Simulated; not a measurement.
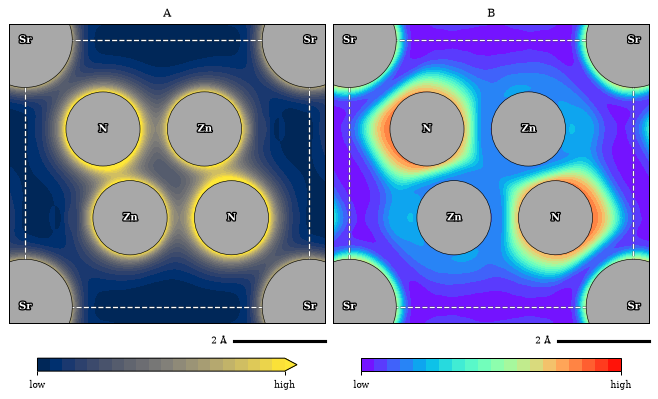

SrZn$_{2}$N$_{2}$: 2 fields on the (110) plane of the conventional cell, with unlabelled colour scales. Grey discs cover the atomic cores.

Space group P-3m1; a cell that goes back to a database of computed crystals (as listed there, or changed since), not necessarily the ambient phase; started from the database structure prototype, which need not be the ambient phase; changed on purpose from its base cell (biaxial xy strain -4.6%); computed pressure about 18 GPa in this cell.

Method: DFT, PBE, plane waves, PAW.

The panels show electron localisation function and valence pseudo-density in some order. Assign them.

Answer. Panel A: valence pseudo-density. Panel B: electron localisation function. From the grid: Zn–N (2.03 Å): ρ is about 0.6 e/Å³ halfway; the ELF peaks at about 0.85 in the valence shell of N, 0.7 Å from its nucleus, and is about 0.35 at the midpoint. Sr–N (2.59 Å): ρ is about 0.25 e/Å³ halfway; the ELF is about 0.10 at the midpoint: a largely ionic contact.

Timing: the PBE single point behind this (5 atoms in its input) took 2.5 s of wall time on 4 threads of Arm Neoverse V1, with a peak memory of 0.42 GiB. The host was shared with other jobs. The program was a development build.
